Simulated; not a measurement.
System: ZnTe.

```cif
data_structure
_symmetry_space_group_name_H-M 'P 1'
_symmetry_Int_Tables_number 1
_cell_length_a 6.0700
_cell_length_b 6.0700
_cell_length_c 6.0700
_cell_angle_alpha 90.000
_cell_angle_beta 90.000
_cell_angle_gamma 90.000
_cell_volume 223.65
loop_
_atom_site_label
_atom_site_type_symbol
_atom_site_fract_x
_atom_site_fract_y
_atom_site_fract_z
_atom_site_occupancy
Te1 Te 0.75000 0.75000 0.25000 1
Te2 Te 0.25000 0.75000 0.75000 1
Te3 Te 0.25000 0.25000 0.25000 1
Te4 Te 0.75000 0.25000 0.75000 1
Zn1 Zn 0.50000 0.50000 0.00000 1
Zn2 Zn 0.00000 0.50000 0.50000 1
Zn3 Zn 0.00000 0.00000 0.00000 1
Zn4 Zn 0.50000 0.00000 0.50000 1
```

Space group F-43m; computed pressure about 3 GPa in this cell.

All numbers below come from an electronic-structure code Kohn-Sham DFT of a periodic cell, PBE, built-in PAW.

Question: Predict the valence pseudo-density and electron localisation function between the atoms.

Answer: Zn–Te (2.63 Å): ρ is about 0.42 e/Å³ halfway; the ELF peaks at about 0.70 in the valence shell of Te, 1.2 Å from its nucleus, and is about 0.65 at the midpoint.

Question: Metal or insulator at this level of theory?

Answer: It is gapped, with a Kohn–Sham gap of 1.3 eV on the k-point mesh (the band edges may lie off the mesh, which would make the gap smaller).

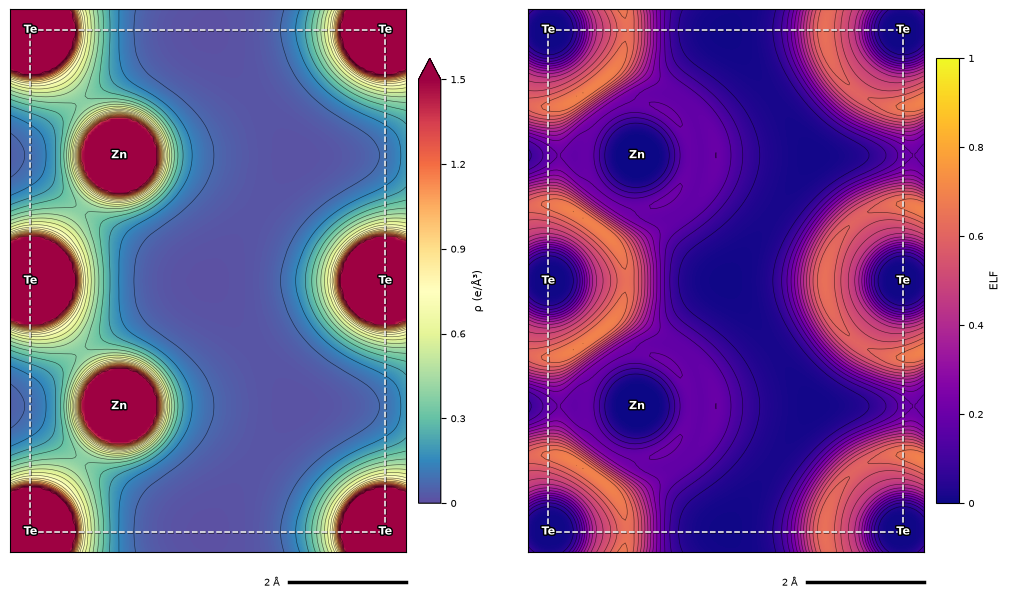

Computed valence pseudo-density and electron localisation function on the (101) plane of the conventional cell, in this order. 

The PBE band structure behind this (2 atoms in its input) took 7.3 s on 2 threads of Arm Neoverse V1, with a peak memory of 0.36 GiB. The command was `dft run input.yaml --threads 2 --pin off --max-ram 5120MiB --backend cpu --events-out ev --progress --plain --runs-dir out`. The host was shared, so the time is rough. The program was a development build.
